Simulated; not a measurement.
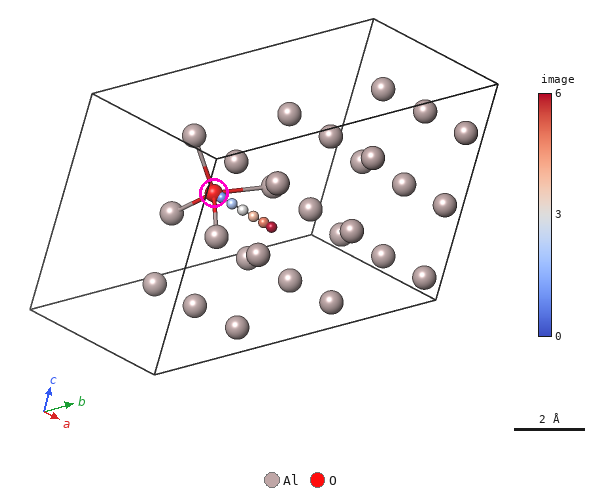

A search for the minimum-energy path of a defect cell of composition Al$_{27}$O (28 atoms in the cell) by the nudged elastic band. Images are numbered from 0 (start) to 6 (end). The start is drawn whole; smaller spheres mark the moving atoms (O) in the later images, joined by lines and coloured by the number of the image. A ball-and-stick model of the reduced simulation cell (origin moved), seen slightly off an axis. The moving atom is ringed, with any periodic copies. Lengths and directions refer to the drawn axes. Bonds to atoms that aren't drawn are left out.

The calculation used an electronic-structure code, DFT PBE, scalar-relativistic, plane waves, PAW. Run with plane-wave cutoff 420 eV; k-point mesh 3 × 3 × 3; Gaussian smearing 0.1 eV; 5 movable images; climbing image.

**What moves, how far, and at what cost in energy?**

The O atom travels furthest, 2.03 Å from end to end, along [1 1 −1], on a straight line. At the highest image its nearest neighbour (Al) is 1.75 Å away, against 1.89 Å at the start, and the surrounding atoms stand up to 0.21 Å off the mean of their end positions. The two ends have the same energy, and the highest point, image 3, lies 1.25 eV above the start. The band converged in 5 iterations, with a climbing image at the top.

Limits of the set-up: the cell has an odd number of electrons but was run without spin polarisation.

Cost: a run of the PBE path search behind this (28 atoms in its input) took 3.9 min of wall time on 4 threads of AMD EPYC 9R14 (Zen 4), with a peak memory of 2.9 GiB. The command was `dft run input.yaml --threads 4 --pin off --max-ram 8192MiB --backend cpu --events-out ev --progress --plain --runs-dir out`. The host was shared, and the program was a development build.
